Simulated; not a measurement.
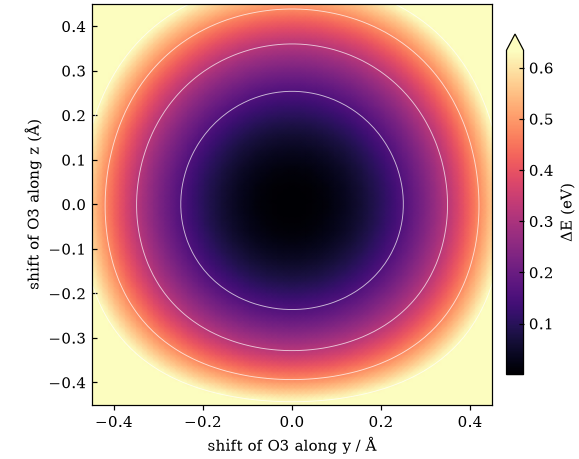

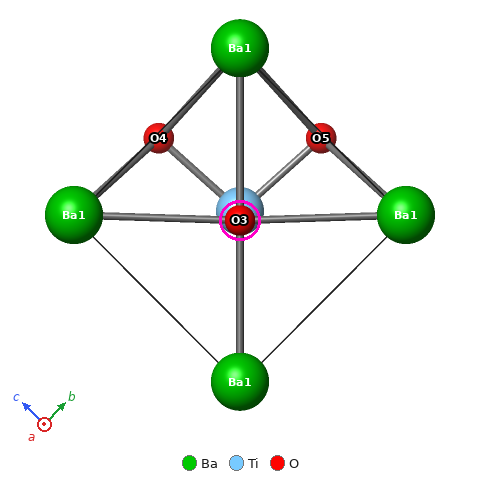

Energy landscape of BaTiO3 (Amm2, No. 38; 5 atoms in the cell). 
- Atom O3 is moved over a plane while all other atoms and the cell stay fixed (its periodic images move with it) (x along [1 0 0], y along [0 1 0], z along [0 0 1] of the conventional cell).
- First axis: shift of O3 along y. Second axis: shift of O3 along z.
- The scan uses a 5 × 5 grid; 15 points were computed and 10 follow by symmetry.
- Points are written as (first, second).
- Energies are in eV per cell, from the lowest grid point.
- All numbers below come from an electronic-structure code, DFT PBE+U, scalar-relativistic, plane waves, PAW. Settings: cutoff 420 eV, k-mesh 6×6×6, gaussian smearing 0.05 eV, U_eff Ti 4 eV, no spin polarisation.

Drawn: a smooth colour map with a few white contour lines, one colour for all values above the top of the scale. Between grid points the surface is interpolated. The second picture is the structure at the lowest point

Summarise what can be read from the map.

Answer. The lowest grid point is at (0.000 Å, 0.000 Å). It is the only kind of minimum in the scanned range. The highest grid point, (−0.450 Å, −0.450 Å), lies 1.17 eV above the lowest. Near the minimum the well is nearly round, with a curvature of about 4.9 eV/Å².
